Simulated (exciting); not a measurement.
**NbH: 7 runs along one coordinate**

System: NbH (I4/mmm, 2 atoms in the cell).
Method: Kohn-Sham DFT of a periodic cell, PBEsol, all-electron LAPW+lo, shipped species files, no spin polarisation (exciting sodium).

The 7 runs differ only in the geometry, by an even scaling of the cell at fixed fractional positions. The structure derives from a Materials Project entry.

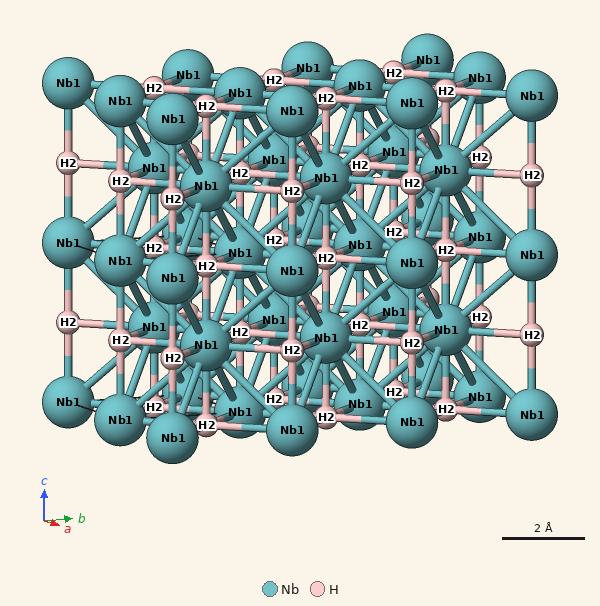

Figure 1. The structure of run 4 (ball-and-stick view of the cell 2 times as large as that of the calculation, set on its symmetry axes, repeated 2 × 3 × 2, seen slightly off an axis; atoms are numbered from 1 in the order of the input). An atom can appear more than once, as a periodic image.

## Input of run 4
```
<input>
  <title>NbH</title>
  <structure speciespath="./" tshift="false">
    <crystal scale="1">
      <basevect>-3.036721852133 3.036721852133 3.749785438821</basevect>
      <basevect>3.036721852133 -3.036721852133 3.749785438821</basevect>
      <basevect>3.036721852133 3.036721852133 -3.749785438821</basevect>
    </crystal>
    <species speciesfile="Nb.xml" rmt="2.3">
      <atom coord="0.000000000000 0.000000000000 0.000000000000"/>
    </species>
    <species speciesfile="H.xml" rmt="1.1">
      <atom coord="0.500000000000 0.500000000000 0.000000000000"/>
    </species>
  </structure>
  <groundstate do="fromscratch" ngridk="12 12 12" rgkmax="5" gmaxvr="14" lmaxapw="10" lmaxmat="10" lmaxvr="8" xctype="GGA_PBE_SOL" stype="Fermi Dirac" swidth="0.00183747" nempty="14" ValenceRelativity="zora" epsengy="1e-05" epspot="1e-05" maxscl="60" tforce="true" outputlevel="normal"/>
</input>
```

Command:
```bash
OMP_NUM_THREADS=1 exciting_smp
```

Lattice vectors (Å) and fractional positions of run 4:
```
  -1.606964    1.606964    1.984301
   1.606964   -1.606964    1.984301
   1.606964    1.606964   -1.984301
Nb  0.000000  0.000000  0.000000
H   0.500000  0.500000  0.000000
```

Run 5 has the same physical settings and fractional positions; its lattice vectors (Å) are:
```
  -1.617606    1.617606    1.997442
   1.617606   -1.617606    1.997442
   1.617606    1.617606   -1.997442
```

## Results, with one run withheld

```tsv
run	volume per atom (Å³)	free energy per atom, from the lowest run given (meV)
1	9.633	3.86
2	9.838	0.00
3	10.043	1.59
4	10.248	8.16
5	10.453	?
6	10.658	34.34
7	10.863	53.09
```

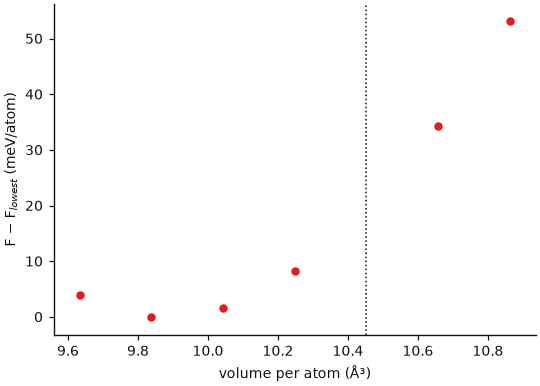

Figure 2. Free energy per atom of the runs given; the dotted line marks run 5.

Estimate the energy of run 5 from the others.

A cubic polynomial in V^(−2/3) (the Birch–Murnaghan form), fitted to the 6 runs given, misses them by at most 0.01 meV per atom. With x = V^(−2/3) − 0.21264 Å⁻², it reads F = 6.1507 − 2734.5 x + 2.9867e+05 x² − 62901 x³ (meV per atom). At run 5 it gives 19.22 meV per atom, and the run itself gives 19.25. The fit has its minimum at 9.877 Å³ per atom, where V d²F/dV² gives 203 GPa. Cell shape and fractional positions are held, so this is the stiffness under even scaling; the relaxed bulk modulus wasn't computed.

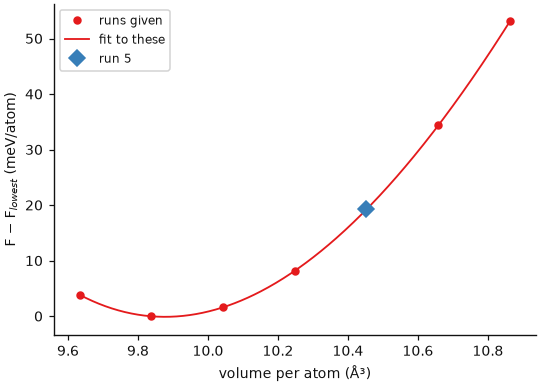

Figure 3. The fit and the withheld run.

## Some lines of the output (run 5)
```
[...]
 Absolute change in total energy   (target) :  0.295108E-04  ( 0.100000E-04)
 Total energy                               :     -3818.97500055
 Fermi energy                               :         0.43775091
 DOS at Fermi energy (states/Ha/cell)       :        31.11382085
 Absolute change in total energy   (target) :  0.130258E-04  ( 0.100000E-04)
 Total energy                               :     -3818.97499455
 Fermi energy                               :         0.43775092
 DOS at Fermi energy (states/Ha/cell)       :        31.11378706
 Absolute change in total energy   (target) :  0.599736E-05  ( 0.100000E-04)
 Total energy                               :     -3818.97499666
 DOS at Fermi energy (states/Ha/cell)       :        31.11378646
 Absolute change in total energy   (target) :  0.211021E-05  ( 0.100000E-04)
 Total energy                               :     -3818.97499761
 DOS at Fermi energy (states/Ha/cell)       :        31.11378372
```

Wall-clock times with 2 atoms in the input: PBEsol equation of state (6 runs), 2.6 to 3.5 min each; PBEsol single point, 3.2 min. They ran on one thread of Arm Neoverse V1. Each time covers all that its run computed. The hosts were shared, so the times are rough.
